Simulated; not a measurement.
## Two runs on LiAu

System: LiAu (P4mm, 2 atoms in the cell).
Method of the first run: DFT PBE, scalar-relativistic, plane waves, PAW, no spin polarisation.

The structure derives from a Materials Project entry. Text and figures count atoms from 1; the logs count them from 0 in places.

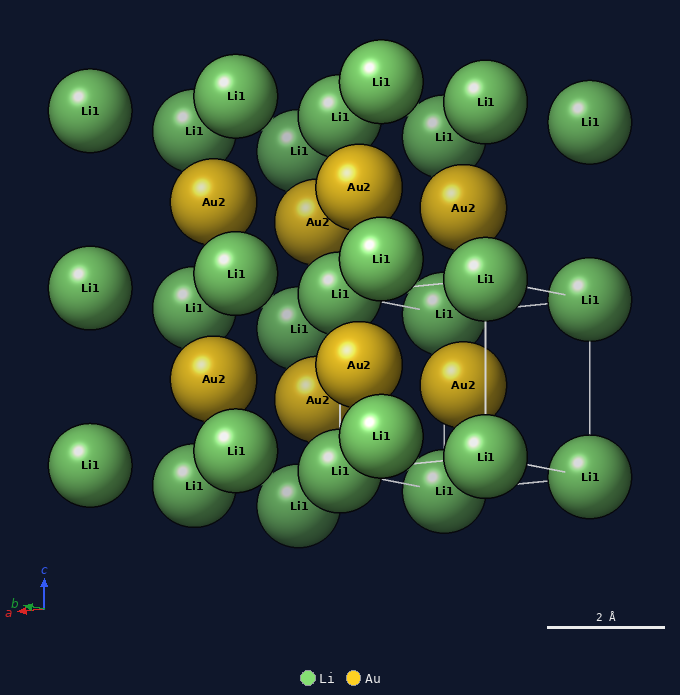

The input geometry (spheres-only view of the cell of the calculation, repeated 2 × 2 × 2, seen at an oblique angle; atoms are numbered from 1 in the order of the input).

**Input, the first run**
```yaml
crystal:
  lattice:
    - [3.08394824, 0.0, 0.0]
    - [0.0, 3.08394824, 0.0]
    - [0.0, 0.0, 3.08394824]
  atoms:
    - { symbol: Li, position: [0.0, 0.0, 0.0] }
    - { symbol: Au, position: [0.5, 0.5145916846, 0.5] }
basis:
  ecutwfc: 420
kpoints:
  mp_grid: { grid: [12, 12, 12] }
hamiltonian:
  xc: pbe
scf:
  occupations: { method: gaussian, width: 0.1 }
output:
  forces: true
  stress: true
  eigenvalues: true
```

Command:
```bash
dft run input.yaml --threads 1 --pin off --max-ram 1331MiB --backend cpu --events-out ev --progress --plain --runs-dir out
```

Hardware: 1 thread of an x86-64 CPU, shared host.

**Output, shortened to warnings, some set-up lines, iterations and results (the first run)**
```
Basis set: ecut = 420 eV, 587 PW (Γ), exchange–correlation on 48×48×48 points (8 copies of the dense FFT grid, shifted against one another)
Symmetry: 8 space group operations
k-points: 196 of 1728 (time reversal used)
Initial density: superposition of atomic densities (neutral atoms: chi_scale 0, normalization atom), corrected by the library's trained network
[...]
SCF iter   1: F=—  HF=-13355.101269 eV  |F-HF|=—  |Δ(HF+E_count)|=         —  Δρ=1.60e-3  dr2=3.36e-4  ethr=1.77e-3  ⟨swp⟩=4.8  Hψ=13369  notcnv=0
SCF iter   2: F=—  HF=-13355.101710 eV  |F-HF|=—  |Δ(HF+E_count)|=   4.41e-4  Δρ=8.24e-4  dr2=6.69e-5  ethr=1.53e-6  ⟨swp⟩=2.3  Hψ=6270  notcnv=0
SCF iter   3: F=—  HF=-13355.101771 eV  |F-HF|=—  |Δ(HF+E_count)|=   6.07e-5  Δρ=2.76e-4  dr2=2.02e-5  ethr=3.04e-7  ⟨swp⟩=2.1  Hψ=3949  notcnv=0
SCF iter   4: F=—  HF=-13355.101770 eV  |F-HF|=—  |Δ(HF+E_count)|=   1.42e-6  Δρ=4.56e-5  dr2=3.49e-7  ethr=9.20e-8  ⟨swp⟩=2.1  Hψ=4063  notcnv=0
SCF iter   5: F=-13355.101770 eV  HF=-13355.101770 eV  |F-HF|=4.81e-8  |Δ(HF+E_count)|=   1.78e-7  Δρ=1.62e-5  dr2=7.89e-8  ethr=1.59e-9  ⟨swp⟩=2.9  Hψ=4993  notcnv=0
SCF iter   6: F=-13355.101770 eV  HF=-13355.101770 eV  |F-HF|=2.53e-9  |Δ(HF+E_count)|=   8.42e-9  Δρ=4.00e-6  dr2=4.53e-9  ethr=3.59e-10  ⟨swp⟩=2.3  Hψ=11282  notcnv=0
SCF 1 converged in 6 iterations: F = -13355.101770 eV  dr2 = 4.53e-9
SCF converged after 6 iterations
Free energy (F): -13355.101770 eV
Harris-Foulkes:  -13355.101770 eV  (|F-HF|=2.53e-9)
Internal energy: -13355.100029 eV  (E = F + TS)
E sigma→0 (E₀):  -13355.100899 eV
Entropy (-TS):   -0.001741 eV (-0.870 meV/atom)
Fermi energy:    13.031171 eV
--- Per-component energies (eV) ---
  E_band       = -405.361608
  E_kinetic    = 628.561132
  E_local      = -2374.794577  (includes V_loc(G=0)·N_el)
  E_nonlocal   = 39.469323
  E_hartree    = 983.065304
  E_xc         = -239.804343
  E_vxc        = -290.400827  (∫ρ·V_xc dr)
  E_paw        = -9727.409199  (= ΣΔE_a)
  E_vpaw       = -374.324801  (= ΣTr[D̂ρ^β])
  E_aug_tail   = 0.001486  (compensation charges beyond the density's cutoff)
  E_ewald      = -2664.189155
  E_smearing   = -0.001741  (= −TS)
  E_closure    = -0.000000  (closes the sum)
  Σ components = -13355.101770   (vs F -13355.101770, Δ=0.00e0)
--- Forces (eV/Å), atoms counted from 1 ---
  atom   1  Li     0.00000000     0.13244038     0.00000000
  atom   2  Au     0.00000000    -0.13249663     0.00000000
  max |Σ_I F_I| component: 5.63e-5 eV/Å
--- Stress (GPa, compression-positive) ---
        2.364651       0.000000       0.000000
        0.000000       2.309427       0.000000
        0.000000       0.000000       2.364651
  P = ⅓ Tr σ = 2.3462 GPa (23.462 kbar)
```

For the second run the input was changed thus:
```diff
-    - { symbol: Li, position: [0.0, 0.0, 0.0] }
-    - { symbol: Au, position: [0.5, 0.5145916846, 0.5] }
+    - { symbol: Li, position: [-0.0154542153, -0.0235639493, 0.0075909186] }
+    - { symbol: Au, position: [0.5, 0.5, 0.5] }
+  populations: true
```

What does this change do to the results?

With the same functional and potentials, the second run lies 4.5 meV per atom higher. The largest force goes from 0.132 to 0.268 eV/Å. The number of SCF iterations is the same. The irreducible k-points go from 196 to 868.

**Output, shortened to warnings, some set-up lines, iterations and results (the second run)**
```
Basis set: ecut = 420 eV, 587 PW (Γ), exchange–correlation on 48×48×48 points (8 copies of the dense FFT grid, shifted against one another)
Symmetry: 1 space group operations
k-points: 868 of 1728 (time reversal used)
Initial density: superposition of atomic densities (neutral atoms: chi_scale 0, normalization atom), corrected by the library's trained network
[...]
SCF iter   1: F=—  HF=-13355.092271 eV  |F-HF|=—  |Δ(HF+E_count)|=         —  Δρ=1.59e-3  dr2=3.46e-4  ethr=1.77e-3  ⟨swp⟩=4.9  Hψ=59144  notcnv=0
SCF iter   2: F=—  HF=-13355.092714 eV  |F-HF|=—  |Δ(HF+E_count)|=   4.43e-4  Δρ=8.29e-4  dr2=7.43e-5  ethr=1.57e-6  ⟨swp⟩=2.2  Hψ=26712  notcnv=0
SCF iter   3: F=—  HF=-13355.092770 eV  |F-HF|=—  |Δ(HF+E_count)|=   5.59e-5  Δρ=2.90e-4  dr2=2.35e-5  ethr=3.38e-7  ⟨swp⟩=2.1  Hψ=17652  notcnv=0
SCF iter   4: F=—  HF=-13355.092768 eV  |F-HF|=—  |Δ(HF+E_count)|=   2.58e-6  Δρ=4.59e-5  dr2=3.63e-7  ethr=1.07e-7  ⟨swp⟩=2.0  Hψ=17984  notcnv=0
SCF iter   5: F=—  HF=-13355.092768 eV  |F-HF|=—  |Δ(HF+E_count)|=   2.36e-7  Δρ=1.93e-5  dr2=1.08e-7  ethr=1.65e-9  ⟨swp⟩=2.3  Hψ=21846  notcnv=0
SCF iter   6: F=-13355.092768 eV  HF=-13355.092768 eV  |F-HF|=2.60e-9  |Δ(HF+E_count)|=   9.87e-9  Δρ=4.14e-6  dr2=4.85e-9  ethr=4.55e-10  ⟨swp⟩=4.3  Hψ=40102  notcnv=0
SCF 1 converged in 6 iterations: F = -13355.092768 eV  dr2 = 4.85e-9
SCF converged after 6 iterations
Free energy (F): -13355.092768 eV
Harris-Foulkes:  -13355.092768 eV  (|F-HF|=2.60e-9)
Internal energy: -13355.090993 eV  (E = F + TS)
E sigma→0 (E₀):  -13355.091880 eV
Entropy (-TS):   -0.001775 eV (-0.887 meV/atom)
Fermi energy:    13.032556 eV
--- Per-component energies (eV) ---
  E_band       = -405.393141
  E_kinetic    = 628.600479
  E_local      = -2375.491325  (includes V_loc(G=0)·N_el)
  E_nonlocal   = 39.471853
  E_hartree    = 983.387436
  E_xc         = -239.814140
  E_vxc        = -290.413871  (∫ρ·V_xc dr)
  E_paw        = -9727.414038  (= ΣΔE_a)
  E_vpaw       = -374.332516  (= ΣTr[D̂ρ^β])
  E_aug_tail   = 0.001472  (compensation charges beyond the density's cutoff)
  E_ewald      = -2663.832730
  E_smearing   = -0.001775  (= −TS)
  E_closure    = 0.000000  (closes the sum)
  Σ components = -13355.092768   (vs F -13355.092768, Δ=0.00e0)
--- Forces (eV/Å), atoms counted from 1 ---
  atom   1  Li     0.14239347     0.21530191    -0.07028209
  atom   2  Au    -0.14242765    -0.21535237     0.07029908
  max |Σ_I F_I| component: 5.05e-5 eV/Å
--- Stress (GPa, compression-positive) ---
        2.497848       0.160566      -0.052575
        0.160566       2.415242      -0.079340
       -0.052575      -0.079340       2.546008
  P = ⅓ Tr σ = 2.4864 GPa (24.864 kbar)
--- Löwdin populations: 2 sites ---
  site symbol       q [e]
     0     Li      2.7098
     1     Au     19.0783
  spilling = 0.009628 (of n_electrons = 22.000000)
```

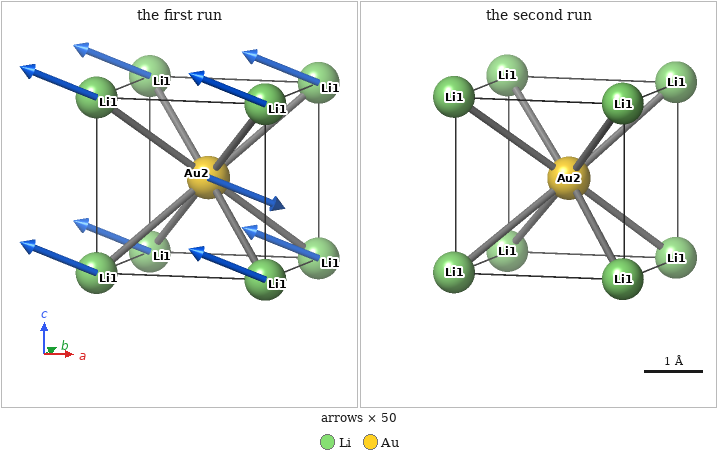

The two input geometries at one scale (ball-and-stick view of the cell of the calculation, seen slightly off an axis). The blue arrows on the first give the shifts of the atoms relative to the cell, with their mean removed, magnified 50 times. The largest moves, 0.030 Å, are those of Li1 and Au2. Largest moves by element: Li 0.030 Å, Au 0.030 Å. (The mean shift of all atoms is removed.) The cell stays as it was. Among the contacts that change: Li1–Au2 2.645 → 2.588 Å.

**The two runs side by side**

| quantity | the first run | the second run |
| --- | --- | --- |
| outcome | converged | converged |
| free energy per atom (eV) | −6677.5509 | −6677.5464 |
| energy per atom, smearing taken to zero (eV) | −6677.5504 | −6677.5459 |
| gap on the mesh (eV) | 0.00 | 0.00 |
| pressure (GPa) | 2.35 | 2.49 |
| largest force (eV/Å) | 0.132 | 0.268 |
| SCF iterations | 6 | 6 |
| irreducible k-points | 196 | 868 |
| plane waves at Γ | 587 | 587 |
| wall time (shared host) | 15 s | 80 s |

For both runs: Spin–orbit coupling is left out, which matters for Au.
